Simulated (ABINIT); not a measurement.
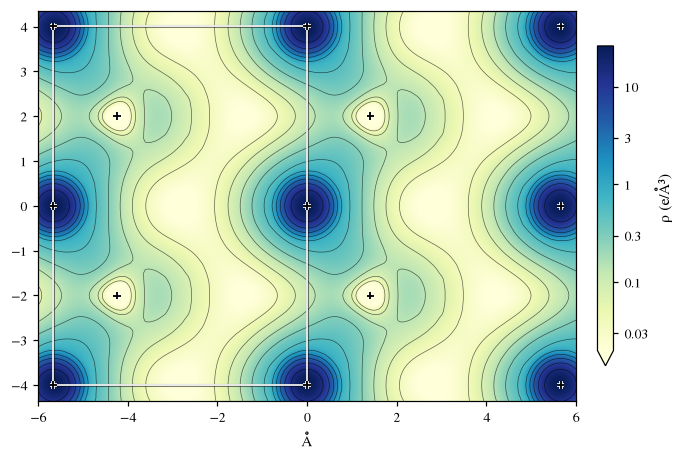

The valence electron density on a plane through atoms (crosses mark nuclei in the plane).

Method: ABINIT, Kohn-Sham DFT of a periodic cell, PBE, JTH PAW PBE v2.0.

Candidates:
A. Cu2O, a = 4.26 Å, b = 4.26 Å, c = 4.26 Å, α = 90.00°, β = 90.00°, γ = 90.00°. Space group Pn-3m; computed pressure about 3 GPa in this cell.
B. AlAs, a = 5.66 Å, b = 5.66 Å, c = 5.66 Å, α = 90.00°, β = 90.00°, γ = 90.00°. Space group F-43m; computed pressure about 3 GPa in this cell.
C. GaP, a = 3.84 Å, b = 3.84 Å, c = 6.33 Å, α = 90.00°, β = 90.00°, γ = 120.00°. Space group P6₃mc; a cell that goes back to a database of computed crystals (as listed there, or changed since), not necessarily the ambient phase; computed pressure about 3 GPa in this cell.

Which candidate gave the map?

Candidate B: AlAs on the (101) plane of the conventional cell, which holds As and Al. Al–As (2.45 Å): ρ at the midpoint is about 0.48 e/Å³.

Timing: 3 timed runs behind this (inputs of 2 to 6 atoms) needed 13 to 80 s of wall time each, on one thread of AMD EPYC 9R14 (Zen 4) or Intel Xeon Platinum 8259CL (Skylake/Cascade Lake). The hosts were shared, so the times are rough.
